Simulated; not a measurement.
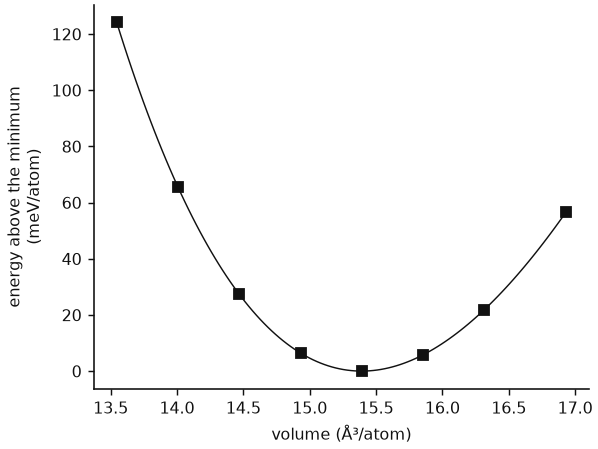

The figure shows the energy above the minimum against volume.

Method: third-order Birch-Murnaghan fit to density functional energies at scaled volumes of the given relaxed cell, shape and atoms relaxed at each volume; energies count from the fitted minimum; plane waves with PAW datasets, Γ-centred k mesh. Level: PBEsol, no spin polarisation.

### For which of these solids was it computed?
A. SbPd, P6_3/mmc (No. 194)
B. CrB₄, Immm (No. 71)
C. TaGa₃, I4/mmm (No. 139)
D. V₃Pt, Pm-3m (No. 221)

C, TaGa₃: energy above the minimum from 0.0 meV/atom to 124.2 meV/atom, V0 15.39 Å³/atom, B0 141 GPa. The others give: SbPd, energy above the minimum from 0.0 meV/atom to 142.8 meV/atom, V0 20.16 Å³/atom, B0 122 GPa; CrB₄, energy above the minimum from 0.0 meV/atom to 113.6 meV/atom, V0 7.276 Å³/atom, B0 283 GPa; V₃Pt, energy above the minimum from 0.0 meV/atom to 175.3 meV/atom, V0 13.55 Å³/atom, B0 231 GPa.

For CrB₄, limits of the calculation: no spin polarisation, a magnetic state may lie lower.

Cost: 32 of the runs behind this (inputs of 4 to 5 atoms) took 7 s to 4.1 min of wall time each (median 62 s), on one thread of Arm Neoverse V1 or Arm Neoverse V2. The hosts were shared, and the program was a development build.
